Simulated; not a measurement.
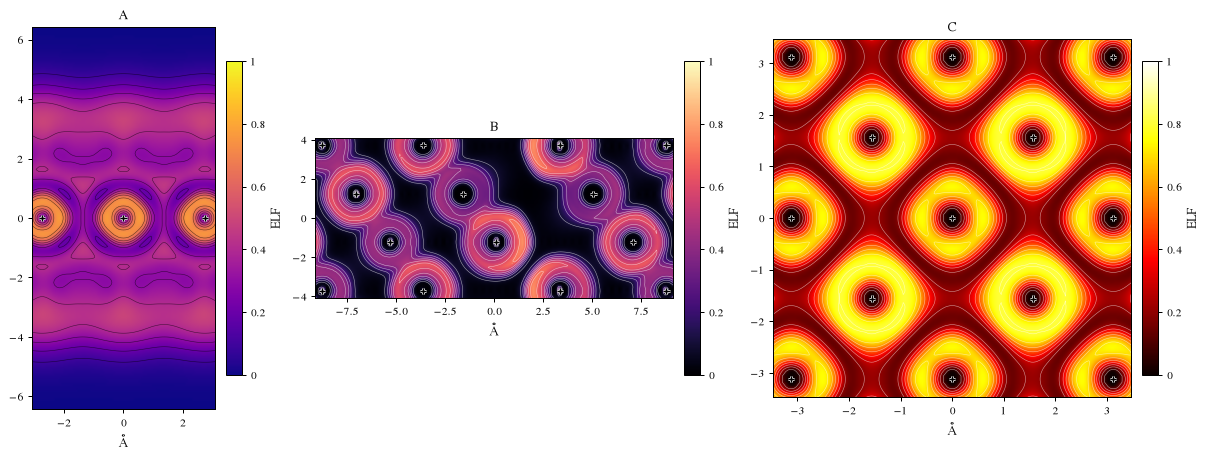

The ELF of 3 systems, each on a plane through atoms (crosses mark nuclei in the plane).

Computed with DFT PBE, scalar-relativistic, plane waves, PAW.

System 1: Mo (slab), the (010) plane of the calculation cell, a cut from vacuum to vacuum. Not relaxed (largest force 0.6 eV/Å); computed without spin polarisation.

```
CELL_PARAMETERS angstrom
2.73664 0.00000 0.00000
-0.91221 2.58013 0.00000
0.00000 0.00000 16.46891
ATOMIC_POSITIONS crystal
Mo 0.00000 0.00000 0.36432
Mo 0.50000 0.50000 0.50000
Mo 0.00000 0.00000 0.63568
```

System 2: TaN, the (101) plane of the calculation cell. Space group Fm-3m; a generated structure, not necessarily the stable one.

System 3: Ge2Sb2Te5, the (110) plane of the conventional cell. Space group P-3m1; a cell that goes back to a database of computed crystals (as listed there, or changed since), not necessarily the ambient phase.

```
Ge Sb Te
1.0
     4.29461    0.00000    0.00000
    -2.14731    3.71924    0.00000
     0.00000    0.00000   17.58525
Ge Sb Te
2 2 5
Direct
  0.33333 0.66667 0.90155
  0.66667 0.33333 0.09845
  0.00000 0.00000 0.68980
  0.00000 0.00000 0.31020
  0.00000 0.00000 0.00000
  0.66667 0.33333 0.80543
  0.33333 0.66667 0.19457
  0.33333 0.66667 0.59250
  0.66667 0.33333 0.40750
```

Q: Which map belongs to which system?

A: Panel A is system 1, Mo: the plane holds Mo. Mo–Mo (2.74 Å): the ELF is about 0.30 at the midpoint. Panel B is system 3, Ge2Sb2Te5: the plane holds Ge, Sb and Te. Ge–Te (3.00 Å): the ELF peaks at about 0.65 in the valence shell of Te, 1.3 Å from its nucleus, and is about 0.55 at the midpoint. Panel C is system 2, TaN: the plane holds Ta and N. Ta–N (2.21 Å): the ELF peaks at about 0.80 in the valence shell of N, 0.7 Å from its nucleus, and is about 0.15 at the midpoint (no localised pair shows between them).

Wall-clock times: PBE single point (3 atoms), 3.9 s on 4 threads; PBE cell relaxation (2 runs, 9 to 16 atoms), 39 s to 2 min each on 4 to 8 threads. They ran on AMD EPYC 7R13 (Zen 3) or Arm Neoverse V2. Launch command of the longest: `dft run input.yaml --threads 4 --pin off --max-ram 9216MiB --backend cpu --events-out ev --progress --plain --runs-dir out`. This isn't a like-for-like benchmark. The hosts were shared, and the program was a development build.
